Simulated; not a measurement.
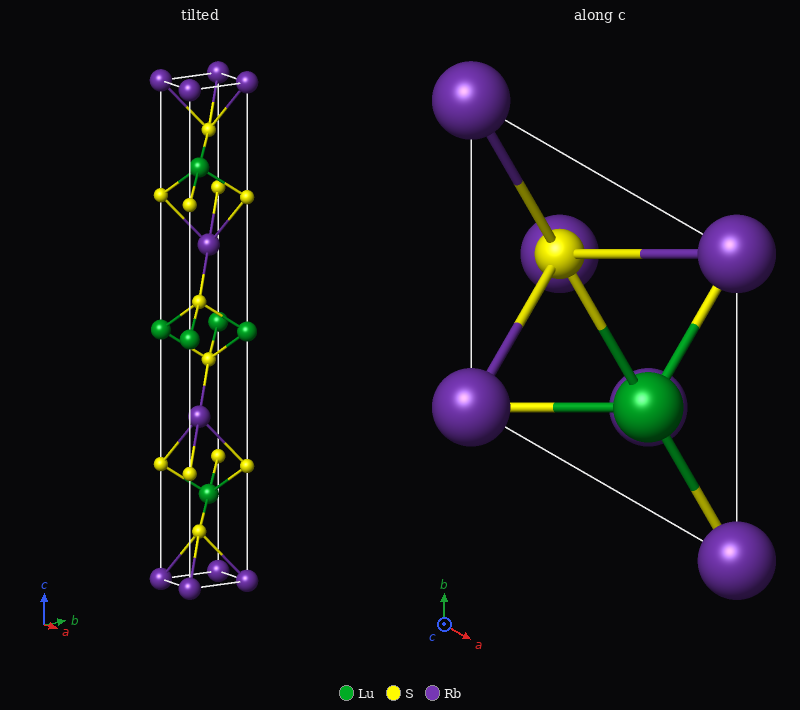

Ball-and-stick representation of a periodic structure, projected slightly off an axis and along the c axis. The frame is the conventional unit cell; atoms at its boundary are shown with their periodic copies. Cell: a = 4.00 Å, b = 4.00 Å, c = 22.90 Å, α = 90.00°, β = 90.00°, γ = 120.00°.

Note that this is a measured structure from the Crystallography Open Database, scaled to 100.8 % of the listed volume, and that it hasn't been relaxed. It went into a calculation with the program.

### In words:

The solid is RbLuS$_{2}$. The lattice is rhombohedral (trigonal R) and the space group R-3m (No. 166). The cell comprises 3 formula units: 3 Rb, 3 Lu, 6 S. The coordination shell of Lu holds six S in an octahedral arrangement at about 2.7 Å. The coordination shell of S holds three Lu and three Rb in a distorted octahedral arrangement (about 2.7 Å to Lu, 3.3 Å to Rb). Around each Rb lie six S at about 3.3 Å. With all bonds counted the structure is a three-dimensional framework. Leaving out the bonds to Rb, what remains is LuS2 layers parallel to (001).

Setup: DFT, PAW plane waves, PBE; E_cut = 420 eV, k-points about 0.23 Å⁻¹ apart, cold smearing of 0.15 eV, no spin polarisation.

### Does it come out as a metal, or with a gap?

A semiconductor at this level, with a gap of 2.32 eV on the k-mesh.

### What are the atomic charges by Bader's partition?

Rb +0.78 e; Lu +1.93 e; S -1.36 e.

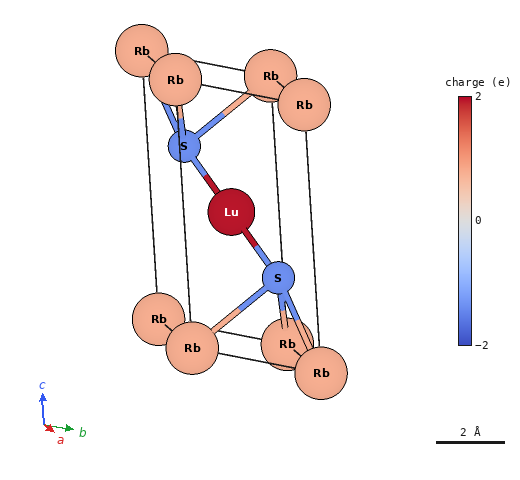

The atoms coloured by those charges. The run's cell of 4 atoms is drawn, so axes and origin can differ from the first picture.

### Is the structure in equilibrium?

No. The largest force is 0.10 eV/Å, on S. The pressure is 0.0 GPa, close to zero.

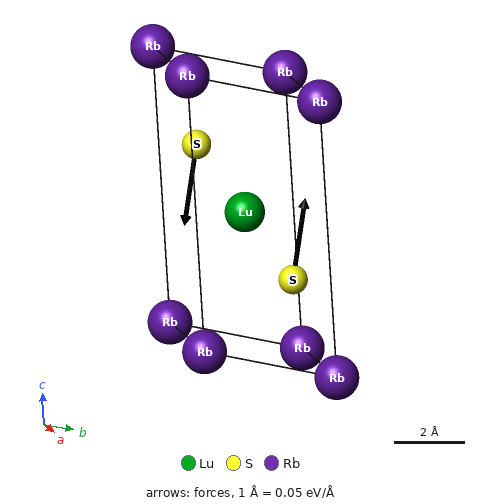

The forces as arrows. The run's cell of 4 atoms is drawn, so axes and origin can differ from the first picture.

Cost: the run behind this (4 atoms in its input) took 51 s of wall time on one thread (processor not recorded). The program was a development build.
